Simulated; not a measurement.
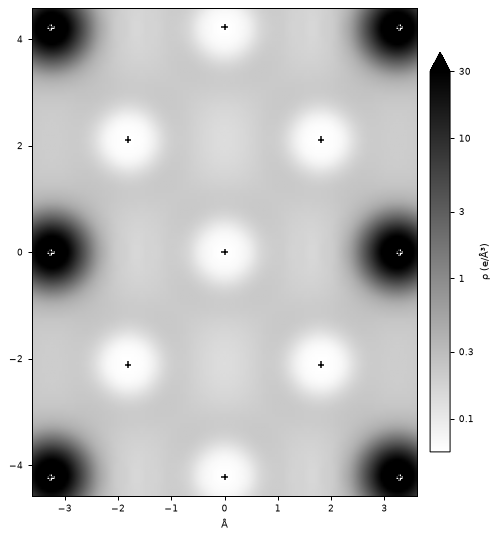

The valence electron density on a plane through atoms (crosses mark nuclei in the plane).

Method: DFT r2SCAN, scalar-relativistic, plane waves, PAW.

Candidates:
A. SnSe, a = 4.35 Å, b = 4.35 Å, c = 10.83 Å, α = 90.00°, β = 90.00°, γ = 90.00°. Space group P4/nmm; a structure from a database of computed crystals, not necessarily the ambient phase; changed on purpose from its base cell (strain +0.015 along x and y, -0.015 along z, atoms carried along).
B. Al$_{3}$Cu, a = 2.99 Å, b = 2.99 Å, c = 6.54 Å, α = 90.00°, β = 90.00°, γ = 90.00°. Space group P4/mmm; a cell that goes back to a database of computed crystals (as listed there, or changed since), not necessarily the ambient phase; computed without spin polarisation.

### Which candidate gave the map?

Candidate B: Al$_{3}$Cu on the (110) plane of the conventional cell, which holds Al and Cu. Al–Cu (2.57 Å): ρ at the midpoint is about 0.27 e/Å³. Al–Al (2.79 Å): ρ at the midpoint is about 0.21 e/Å³.

Cost: of two timed runs behind this (r2SCAN single point; inputs of 4 atoms), the shorter took 9 s of wall time and the longer 12 s, on one thread of AMD EPYC 9R45 (Zen 5). The hosts were shared, so the times are rough. The program was a development build.
